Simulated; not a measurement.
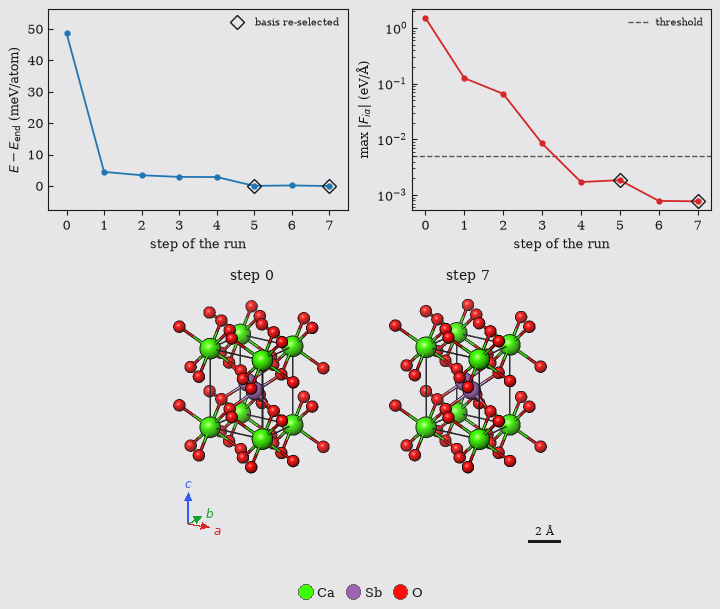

First and last geometry of a relaxation of solid CaSb2O6 (built on the measured structure type), with the history of the run. The picture is a ball-and-stick view of the cell of the calculation, seen slightly off an axis.

Theory: DFT, PBE, plane waves, PAW. Settings: plane-wave cutoff 420 eV; k-point mesh 6 × 6 × 6; occupations fermi dirac; smearing width 0.02 eV; no spin polarisation; cell and atoms relaxed; force threshold 0.005 eV/Å.

Q: What do the curves and the structures tell?

A: It converged. The largest moves relative to the cell, 0.046 Å, are those of O atoms. Sb and Ca stay in place. Cell: a = b 5.240 → 5.318 Å (+1.5 %), c 5.022 → 5.108 Å (+1.7 %). Volume +4.7 %. Among the contacts that change: O–Sb 1.961 → 2.021 Å, Ca–O 2.437 → 2.432 Å. Among the angles between lasting bonds that change: Sb–O–Sb 101.0° → 98.9°, O–Sb–O 79.0° → 81.1°. The space group stays P-31m (No. 162). Over 5 accepted moves (7 points after the start) the energy falls by 48.7 meV per atom. The largest force component goes from 1.5 to 0.00077 eV/Å. The pressure goes from 12.49 to 0.03 GPa. The SCF was repeated twice at an unchanged geometry on a basis and grid sized afresh for the cell, which shifted the energy by 2.8 meV per atom at most.

Run time: the PBE relaxation behind this (9 atoms in its input) needed 34 s of wall time on 2 threads of AMD EPYC 7R13 (Zen 3). Launch command: `dft run input.yaml --threads 2 --pin off --max-ram 29491MiB --backend cpu --events-out ev --progress --plain --runs-dir out`. The host was shared with other jobs. The program was a development build.
